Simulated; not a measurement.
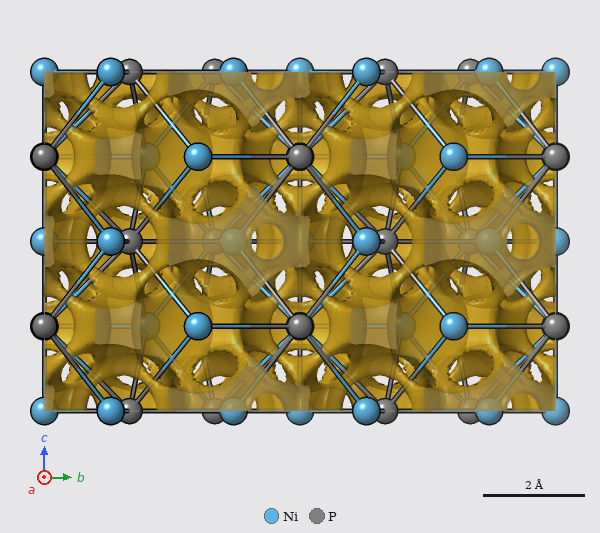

The yellow surface encloses the points that the centre of a probe sphere of radius 0.10 Å can occupy in Ni2P (P-62m, No. 189), computed on a grid of about 0.12 Å (2×2×2 cells shown, view along the a axis; pale faces close the region where the box cuts it).

Hard-sphere model; covalent radii (Cordero): Ni 1.24 Å, P 1.07 Å.

The cell is taken from the end point of a relaxation with DFT PBE, scalar-relativistic, plane waves, PAW.

```
Ni P
1.0
     5.87429    0.00000    0.00000
    -2.93715    5.08729    0.00000
     0.00000    0.00000    3.37450
Ni P
6 3
Direct
  0.60125 0.00000 0.50000
  0.00000 0.60125 0.50000
  0.74023 0.74023 0.00000
  0.00000 0.25977 0.00000
  0.39875 0.39875 0.50000
  0.25977 0.00000 0.00000
  0.33333 0.66667 0.00000
  0.00000 0.00000 0.50000
  0.66667 0.33333 0.00000
```

Describe the connectivity of the accessible space.

Where they connect, they form a three-dimensional network.

What share of the cell can the probe's centre reach?

About 22 % of the volume (22 Å³ of 100.8 Å³).

Give the largest included and the largest free sphere.

The largest sphere that fits anywhere has a diameter of 1.11 Å; the largest that can travel through the crystal, about 0.8 Å.

How does the connectivity change as the probe shrinks?

Below a radius of about 0.38 Å the space forms a two-dimensional network in layers parallel to (001). Below a radius of about 0.23 Å the space forms a three-dimensional network. These are grid estimates, good to about 0.05 Å.

Run time: the PBE cell relaxation behind this (9 atoms in its input) took 5.2 min of wall time on one thread of Arm Neoverse V1, with a peak memory of 0.69 GiB. The command was `dft run input.yaml --threads 1 --pin off --max-ram 2560MiB --backend cpu --events-out ev --progress --plain --runs-dir out`. The host was shared with other jobs. The program was a development build.
